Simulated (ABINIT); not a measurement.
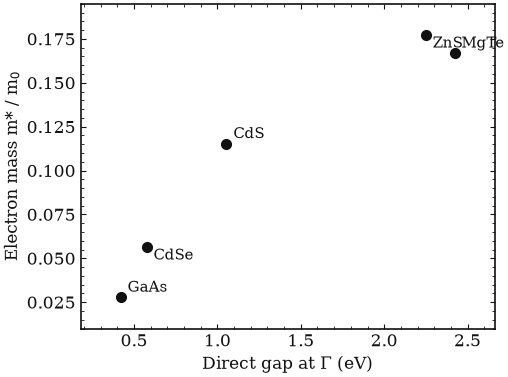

Electron mass at the conduction-band bottom at Γ (harmonic mean of the principal masses, from density-functional perturbation theory in ABINIT) against the direct gap on the same cell, functional and potentials, for wurtzite compounds. No spin polarisation, no spin-orbit coupling; potentials: PseudoDojo NC SR PBE v0.5 stringent and PseudoDojo NC SR PBEsol v0.4.1 standard.

**How does the electron mass follow the gap?**

The two-band k·p rule m0/m* = 1 + Ep/Eg turns each pair into an energy Ep: GaAs 14.7, CdSe 9.6, CdS 8.1, ZnS 10.4 and MgTe 12.1 eV, with a median of 10.4 eV. Ep varies from compound to compound, so the gap fixes the mass only roughly.

```
compound  functional  a (Å)  gap at Γ (eV)   m*/m0
    GaAs      PBEsol  3.991          0.419  0.0278
    CdSe      PBEsol  4.300          0.575   0.056
     CdS      PBEsol  4.150          1.054   0.115
     ZnS         PBE  3.811          2.249   0.177
    MgTe      PBEsol  4.520          2.422   0.167
```

This Ep is only what the two-band rule gives at this level of theory; tabulated Kane energies are larger. An understated gap makes such a mass too light. Spin-orbit coupling is left out, which matters for Te, Se and As. The usual form of GaAs is zincblende. The usual form of ZnS is zincblende, though both occur.

Run times: 10 timed runs behind this (inputs of 4 atoms) took 1.8 to 21 min of wall time each (median 3.3 min), on one thread of various AMD EPYC, Arm Neoverse and Intel Xeon processors. For example: PBE single point, 2 min; PBEsol single point (4 runs), 1.8 to 5.8 min each. Launch command: `abinit run.abi > log 2>&1`. The times give a sense of scale, and aren't a controlled comparison. The hosts were shared with other jobs.
